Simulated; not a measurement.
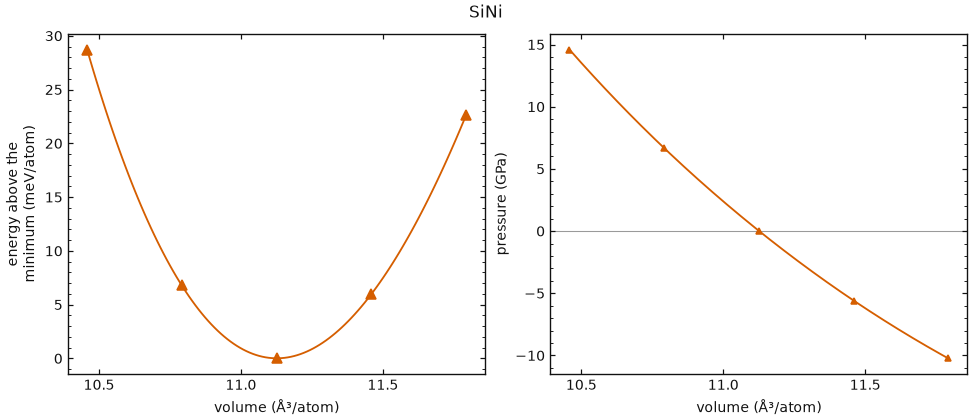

The plot gives the computed energy above the minimum and pressure against volume for SiNi, space group P2_13 (No. 198).

The given structure:
```yaml
crystal:
  lattice:
    - [4.46481, 0.00000, 0.00000]
    - [0.00000, 4.46481, 0.00000]
    - [0.00000, 0.00000, 4.46481]
  atoms:
    - { symbol: Si, position: [0.84692, 0.84692, 0.84692] }
    - { symbol: Si, position: [0.65308, 0.15308, 0.34692] }
    - { symbol: Si, position: [0.34692, 0.65308, 0.15308] }
    - { symbol: Si, position: [0.15308, 0.34692, 0.65308] }
    - { symbol: Ni, position: [0.14873, 0.14873, 0.14873] }
    - { symbol: Ni, position: [0.35127, 0.85127, 0.64873] }
    - { symbol: Ni, position: [0.64873, 0.35127, 0.85127] }
    - { symbol: Ni, position: [0.85127, 0.64873, 0.35127] }
```

Method: third-order Birch-Murnaghan fit to density functional energies at scaled volumes of the given relaxed cell, shape and atoms relaxed at each volume (as far as symmetry leaves them free); energies count from the fitted minimum; plane waves with PAW datasets, Γ-centred k mesh. Level: r2SCAN, no spin polarisation.

```csv
setting,value
wave cutoff,500 eV
k mesh,8×8×8
occupations,Gaussian
smearing width,0.1 eV
```

> Give the fitted equation-of-state parameters.

A third-order Birch–Murnaghan fit gives V0 = 11.13 Å³/atom, B0 = 203 GPa and B′ = 4.9.

> What does the pressure do across the range?

It falls from 14.60 GPa at volume 10.458 Å³/atom to −10.24 GPa at 11.793 Å³/atom, and changes sign near 11.13 Å³/atom.

> Is there a gap?

No, the levels on the k mesh show a metal at every point.

Caveats: no spin polarisation, a magnetic state may lie lower.

Wall times with 8 atoms in the input, where recorded: r2SCAN relaxation (4 runs), 79 s to 1.9 min each; r2SCAN cell relaxation, 1.7 min. They ran on 2 threads of Arm Neoverse V2. Launch command: `dft run input.yaml --threads 2 --pin off --max-ram 5120MiB --backend cpu --events-out ev --progress --plain --runs-dir out`. Each time covers all that its run computed. The hosts were shared, so the times are rough. The program was a development build.
